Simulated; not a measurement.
**Run report: I, geometry relaxation (part 2 of 2)**

I (1 atom in the cell); DFT, PBE, dispersion d3bj, plane waves, PAW, Ueff = 20 eV on I p, no spin polarisation; cutoff 420 eV, 14×14×14 k-mesh, Gaussian smearing of 0.1 eV. The structure derives from a Materials Project entry. Some settings of this run were made unusual or wrong on purpose.

Geometry of the input (Å; fractional positions):
```
0.0000  2.3656  3.9098
2.1922  0.0000  3.9098
2.1922  2.3656  0.0000
I  0.0000  0.0000  0.0000
```

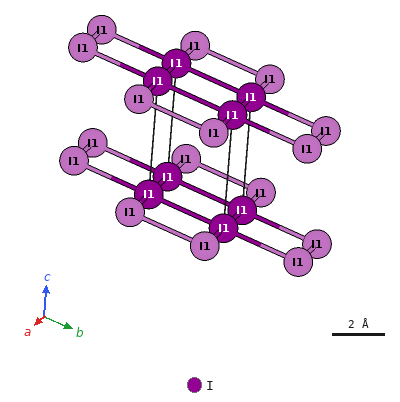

Fig. 1: The geometry at step 2 of the log (ball-and-stick view of the reduced cell, seen slightly off an axis; neighbours outside the cell are drawn fainter; atoms are numbered from 1 in the order of the input).

What the program printed, continued
```
SCF iter   1: F=—  HF=-7505.538523 eV  |F-HF|=—  |Δ(HF+E_count)|=         —  Δρ=5.33e-5  dr2=1.15e-6  ethr=5.48e-9  ⟨swp⟩=3.0  Hψ=45791  notcnv=0
preconditioner: auto → LDOS  [metal: Δε(μ)=0.026 eV  Ē_g=17.679 eV  σ=0.100 eV  W_gap=0.14  n_scr=10 (ndim 8)  ℏωp=15.6 eV  f_vac=0.068  D(μ)=0.64/eV (n_scr^D=2)  β→1.0]
SCF iter   2: F=—  HF=-7505.538540 eV  |F-HF|=—  |Δ(HF+E_count)|=   1.78e-5  Δρ=1.47e-4  dr2=7.66e-6  ethr=5.48e-9  ⟨swp⟩=2.2  Hψ=7527  notcnv=0  recentre
SCF iter   3: F=—  HF=-7505.538522 eV  |F-HF|=—  |Δ(HF+E_count)|=   1.83e-5  Δρ=4.15e-5  dr2=5.97e-7  ethr=5.48e-9  ⟨swp⟩=1.6  Hψ=5931  notcnv=0
SCF iter   4: F=—  HF=-7505.538522 eV  |F-HF|=—  |Δ(HF+E_count)|=   3.06e-7  Δρ=3.91e-5  dr2=5.42e-7  ethr=3.51e-9  ⟨swp⟩=1.0  Hψ=5564  notcnv=0
SCF iter   5: F=—  HF=-7505.538520 eV  |F-HF|=—  |Δ(HF+E_count)|=   1.53e-6  Δρ=4.97e-6  dr2=7.98e-9  ethr=3.19e-9  ⟨swp⟩=1.0  Hψ=5564  notcnv=0
SCF iter   6: F=—  HF=-7505.538520 eV  |F-HF|=—  |Δ(HF+E_count)|=   3.27e-8  Δρ=5.74e-7  dr2=5.36e-11  ethr=4.69e-11  ⟨swp⟩=2.0  Hψ=7081  notcnv=0
SCF iter   7: F=—  HF=-7505.538520 eV  |F-HF|=—  |Δ(HF+E_count)|=  1.39e-10  Δρ=1.30e-7  dr2=2.35e-12  ethr=1.00e-12  ⟨swp⟩=6.5  Hψ=26828  notcnv=0
SCF iter   8: F=-7505.538520 eV  HF=-7505.538520 eV  |F-HF|=5.46e-12  |Δ(HF+E_count)|=  1.73e-11  Δρ=3.69e-8  dr2=3.34e-13  ethr=1.00e-12  ⟨swp⟩=5.0  Hψ=19814  notcnv=0
The SCF converged. Along the directions that its mixing steps explored, a Ritz value of the dielectric operator 1 − χ₀K read negative at each of the last 4 readings (its real part and the size of its imaginary part sum to between -2.1 and -2.0).
SCF 4 converged in 8 iterations: F = -7505.538520 eV  dr2 = 3.34e-13
relax step   4: F+E_penalty+E_count = -7505.53852015 eV  Δ(F+E_penalty+E_count) = -2.523e-5 eV  max|allowed force component| = 0.000e0 eV/Å  Δτ_max = 0.0000 Å  P = -0.014 GPa  Ω = 39.852 Å³  energy of the carried Pulay correction = +5.928e-5 eV  (8 SCF iters, accepted)
Basis set: ecut = 420 eV, 777 PW (Γ), exchange–correlation on 60×60×48 points (8 copies of the dense FFT grid, shifted against one another)
Initial wavefunctions: pseudopotential atomic-orbital guess (no wavefunctions were taken with the density)
iter 1 solved again at ethr=9.09e-7 eV; its pass at ethr=3.10e-3 eV (dr2=1.55e-4 eV) is discarded
SCF iter   1: F=—  HF=-7505.534498 eV  |F-HF|=—  |Δ(HF+E_count)|=         —  Δρ=5.89e-4  dr2=3.25e-6  ethr=9.09e-7  ⟨swp⟩=2.3  Hψ=50078  notcnv=0
preconditioner: auto → LDOS  [metal: Δε(μ)=0.026 eV  Ē_g=17.682 eV  σ=0.100 eV  W_gap=0.14  n_scr=10 (ndim 8)  ℏωp=15.6 eV  f_vac=0.070  D(μ)=0.64/eV (n_scr^D=2)  β→1.0]
SCF iter   2: F=—  HF=-7505.538443 eV  |F-HF|=—  |Δ(HF+E_count)|=   3.94e-3  Δρ=1.68e-5  dr2=2.31e-7  ethr=1.91e-8  ⟨swp⟩=2.0  Hψ=7088  notcnv=0
SCF iter   3: F=—  HF=-7505.538442 eV  |F-HF|=—  |Δ(HF+E_count)|=   4.45e-7  Δρ=5.18e-6  dr2=1.18e-8  ethr=1.36e-9  ⟨swp⟩=3.0  Hψ=9273  notcnv=0
SCF iter   4: F=—  HF=-7505.538442 eV  |F-HF|=—  |Δ(HF+E_count)|=   3.14e-8  Δρ=3.39e-6  dr2=4.11e-9  ethr=6.91e-11  ⟨swp⟩=2.0  Hψ=9208  notcnv=0
SCF iter   5: F=—  HF=-7505.538442 eV  |F-HF|=—  |Δ(HF+E_count)|=   3.55e-8  Δρ=7.15e-6  dr2=1.81e-8  ethr=2.42e-11  ⟨swp⟩=2.8  Hψ=9342  notcnv=0  recentre
SCF iter   6: F=—  HF=-7505.538442 eV  |F-HF|=—  |Δ(HF+E_count)|=   3.52e-8  Δρ=3.21e-6  dr2=3.55e-9  ethr=2.42e-11  ⟨swp⟩=1.0  Hψ=5564  notcnv=0
SCF iter   7: F=—  HF=-7505.538442 eV  |F-HF|=—  |Δ(HF+E_count)|=   7.30e-9  Δρ=2.06e-7  dr2=8.45e-12  ethr=1.00e-12  ⟨swp⟩=5.7  Hψ=27608  notcnv=0
SCF iter   8: F=—  HF=-7505.538442 eV  |F-HF|=—  |Δ(HF+E_count)|=  7.28e-12  Δρ=6.04e-8  dr2=6.27e-13  ethr=1.00e-12  ⟨swp⟩=5.5  Hψ=20063  notcnv=0
SCF iter   9: F=—  HF=-7505.538442 eV  |F-HF|=—  |Δ(HF+E_count)|=  5.46e-12  Δρ=1.05e-7  dr2=3.94e-12  ethr=1.00e-12  ⟨swp⟩=4.8  Hψ=18585  notcnv=0  recentre
SCF iter  10: F=-7505.538442 eV  HF=-7505.538442 eV  |F-HF|=1.82e-12  |Δ(HF+E_count)|=  1.27e-11  Δρ=3.57e-9  dr2=1.19e-15  ethr=1.00e-12  ⟨swp⟩=4.6  Hψ=18563  notcnv=0
SCF 5 converged in 10 iterations: F = -7505.538442 eV  dr2 = 1.19e-15
relax step   5: F+E_penalty+E_count = -7505.53844213 eV  Δ(F+E_penalty+E_count) = +7.802e-5 eV  max|allowed force component| = 0.000e0 eV/Å  Δτ_max = 0.0000 Å  P = -0.016 GPa  Ω = 39.852 Å³  stress off target by 3.97e-2 GPa  SCF on the basis re-selected at this cell (its energy is not comparable with the rows above)  (10 SCF iters)
```

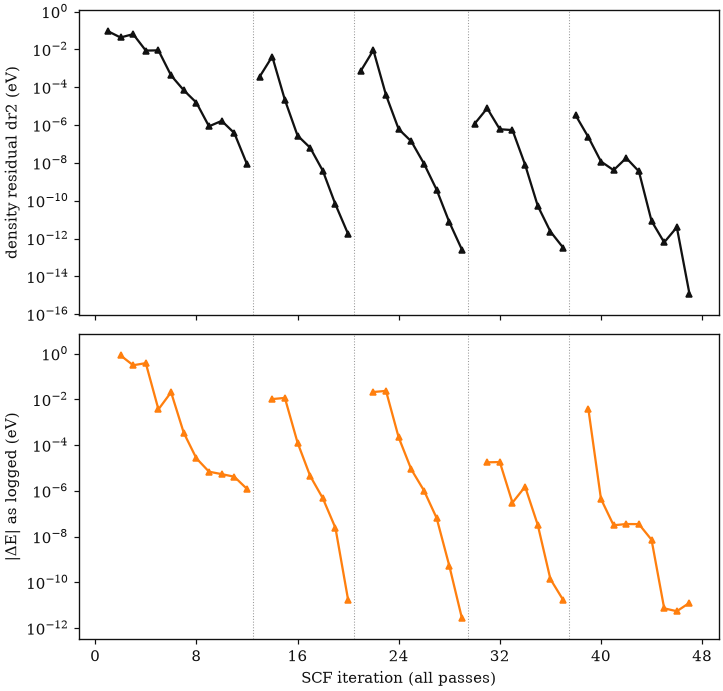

Fig. 2: Convergence of the self-consistent field: density residual dr2 and size of the energy change against the SCF iteration. The dotted lines part the SCF passes of the relaxation: geometry steps, rejected trials and re-solves on a re-selected basis. The 5 passes take 8 to 12 iterations each, 47 in all.

```
basis re-selected at this cell: Δ(F+E_penalty+E_count) = +7.802e-5 eV, ΔP = -0.002 GPa vs the last step (what re-selecting the basis moved, of the pressure what is left beyond the Pulay correction that the steps carried, after the strain that the cell walked since its last selection, with what the two solves' SCF thresholds leave and, on support functions, any second-order correction that the steps lacked; it is no measure of the basis error at this ecutwfc). The dense FFT grid was sized anew with the basis: this SCF ran on 30×30×24 points, the steps before it on 32×30×24, so part of this shift can come from that change (see relax.cell in the input reference). This SCF's stress stands 3.97e-2 GPa from its target on what of the cell is left free (relax.cell.stress_tol is 5.00e-2 GPa) and its largest allowed force component is 0.00e0 eV/Å (relax.f_tol is 5.00e-3 eV/Å): within both
SCF converged after 10 iterations
Free energy (F): -7505.538442 eV
Harris-Foulkes:  -7505.538442 eV  (|F-HF|=1.82e-12)
Internal energy: -7505.535262 eV  (E = F + TS)
E sigma→0 (E₀):  -7505.536852 eV
Entropy (-TS):   -0.003180 eV (-3.180 meV/atom)
Fermi energy:    1.403762 eV
--- Per-component energies (eV) ---
  E_band       = -418.421472
  E_kinetic    = 188.814192
  E_local      = -1964.323853  (includes V_loc(G=0)·N_el)
  E_nonlocal   = -91.880159
  E_hartree    = 1013.038135
  E_xc         = -127.866749
  E_vxc        = -128.263757  (∫ρ·V_xc dr)
  E_hubbard    = 7.493247  (on-site DFT+U / exact-exchange correction)
  E_vhub       = -35.053024  (the Hubbard potential's part of the band-sum identity)
  E_paw        = -4814.668731  (= ΣΔE_a)
  E_vpaw       = -413.791130  (= ΣTr[D̂ρ^β])
  E_aug_tail   = -0.000012  (compensation charges beyond the density's cutoff)
  E_ewald      = -1715.816898
  E_disp       = -0.324434  (pairwise vdW)
  E_smearing   = -0.003180  (= −TS)
  E_closure    = -0.000000  (closes the sum)
  Σ components = -7505.538442   (vs F -7505.538442, Δ=0.00e0)
--- Forces (eV/Å), atoms counted from 1 ---
  atom   1  I      0.00000000    -0.00000000    -0.00000000
  max |Σ_I F_I| component: 6.94e-29 eV/Å
--- Stress (GPa, compression-positive) ---
       -0.015284      -0.000000      -0.000000
       -0.000000       0.007873      -0.000000
       -0.000000      -0.000000      -0.039677
  P = ⅓ Tr σ = -0.0157 GPa (-0.157 kbar)
--- Band table (eV; the first three rows and the last of 428) ---
  k-point 0: bands = ["-39.0949", "-39.0706", "-38.8490", "-38.8487", "-38.7844", "-7.7073", "-5.5844", "2.0720", "2.0727", "10.8429", "13.7243", "14.4915", "18.4589"]
  k-point 1: bands = ["-39.0940", "-39.0709", "-38.8492", "-38.8488", "-38.7841", "-7.7513", "-5.5686", "1.6633", "2.1098", "11.0095", "13.9599", "14.8739", "16.9462"]
  k-point 2: bands = ["-39.0915", "-39.0718", "-38.8501", "-38.8487", "-38.7831", "-7.8074", "-5.5354", "0.7072", "2.2172", "11.4132", "14.2127", "15.4465", "16.2804"]
  k-point 427: bands = ["-39.0949", "-39.0706", "-38.8488", "-38.8485", "-38.7842", "-7.8974", "-7.4220", "1.8267", "1.8271", "13.1185", "13.4413", "17.2635", "21.6346"]
Occupation matrices written to [file]
--- Relaxed structure (4 steps of the walk, 4 accepted, 1 SCFs on fresh bases) ---
  F+E_penalty+E_count = -7505.53844213 eV   max|allowed force component| = 0.000e0 eV/Å   (the final SCF, on the basis selected at the relaxed cell)
  cell:  # Å, volume = 39.8525 Å³
    - [1.5617209367259012e-33, 2.2772140297309034, 3.838901090247433]
    - [2.2793680624663235, -1.2047207593443388e-17, 3.838901090247433]
    - [2.2793680624663235, 2.2772140297309034, -7.289014039573946e-18]
  atoms:
    - { symbol: I, position: [0.0, 0.0, 0.0] }
```

Trajectory as extended XYZ (Å, eV, eV/Å), 5 frames, from step=1 to step=5
```
1
Lattice="0.0000 2.3656 3.9098 2.1922 0.0000 3.9098 2.1922 2.3656 0.0000" Properties=species:S:1:pos:R:3:forces:R:3 step=1 energy=-7505.52898 pressure_GPa=-0.08
I     0.0000    0.0000    0.0000    0.0000   0.0000   0.0000
1
Lattice="0.0000 2.3286 3.8865 2.2305 0.0000 3.8865 2.2305 2.3286 0.0000" Properties=species:S:1:pos:R:3:forces:R:3 step=2 energy=-7505.53527 pressure_GPa=-0.10
I     0.0000    0.0000    0.0000    0.0000   0.0000   0.0000
1
Lattice="0.0000 2.2750 3.8435 2.2801 0.0000 3.8435 2.2801 2.2750 0.0000" Properties=species:S:1:pos:R:3:forces:R:3 step=3 energy=-7505.53849 pressure_GPa=0.01
I     0.0000    0.0000    0.0000    0.0000   0.0000   0.0000
1
Lattice="0.0000 2.2772 3.8389 2.2794 0.0000 3.8389 2.2794 2.2772 0.0000" Properties=species:S:1:pos:R:3:forces:R:3 step=4 energy=-7505.53852 pressure_GPa=-0.01
I     0.0000    0.0000    0.0000    0.0000   0.0000   0.0000
1
Lattice="0.0000 2.2772 3.8389 2.2794 0.0000 3.8389 2.2794 2.2772 0.0000" Properties=species:S:1:pos:R:3:forces:R:3 step=5 energy=-7505.53844 pressure_GPa=-0.02
I     0.0000    0.0000    0.0000    0.0000   0.0000   0.0000
```

What the run reported

- outcome: converged
- space group (tolerance 0.01 Å): Fmmm (69) → I4/mmm (139)
- electrons treated: 17
- free energy: −7505.5384 eV
- Fermi energy: 1.404 eV
- gap on the k-point mesh: none (metallic)
- pressure: −0.02 GPa
- final volume: 39.85 Å³
- largest force (length of the vector) at the end: under 0.001 eV/Å
- final cell: a = 4.464 Å, b = 4.465 Å, c = 3.222 Å, α = 68.83°, β = 68.86°, γ = 42.31°
- hardware: 4 threads of Intel Xeon @ 2.50GHz (Skylake/Cascade Lake), 16 GiB of memory available, shared host
- wall time: 25 s (CPU time 95 s)
- peak memory: 0.59 GiB

What went wrong

This input holds a deliberate fault: an enormous or negative U (`hamiltonian.hubbard`). Such a U lies far outside the physical range. The program still converged; that alone doesn't make its numbers results for the intended system. The electronic state found may not be the lowest one. Notes on the run: a screening estimate came out negative during mixing.
